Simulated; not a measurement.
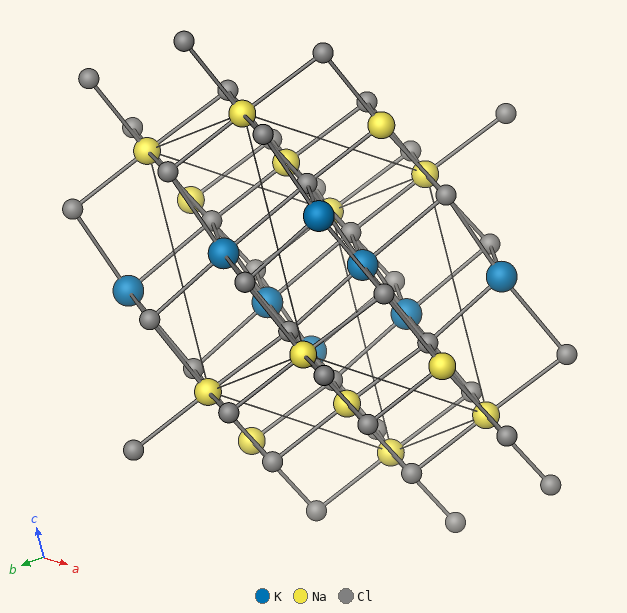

Crystal structure, ball-and-stick style, seen from a general direction. The edges of the conventional unit cell are marked. Every bond is drawn to its end, so some atoms lie outside the box.

Cell constants: a = 7.580 Å, b = 4.295 Å, c = 7.654 Å, α = 90.00°, β = 109.26°, γ = 90.00°.

The composition is KNaCl$_{2}$.

What lattice type does the structure have?

Base-centred monoclinic.

To which atoms is each K bonded?

Each K has six Cl in a distorted octahedral arrangement at about 3.0 to 3.3 Å.

Which atoms are bonded to Na?

Six Cl in a distorted octahedral arrangement at about 2.9 to 3.1 Å.

Is the bonded network molecular, chain-like, layered or three-dimensional?

The bonds build a three-dimensional framework.

Starting structure: a structure listed in the Materials Project. The cell was then strained or its atoms displaced on purpose. An electronic-structure calculation with the program was run on it.

Time and hardware: the PBEsol single point behind this (4 atoms in its input) took 25 s on one thread (processor not recorded). Launch command: `dft run input.yaml --threads 1 --pin off --max-ram 1331MiB --backend cpu --events-out ev --progress --plain --runs-dir out`. The program was a development build.
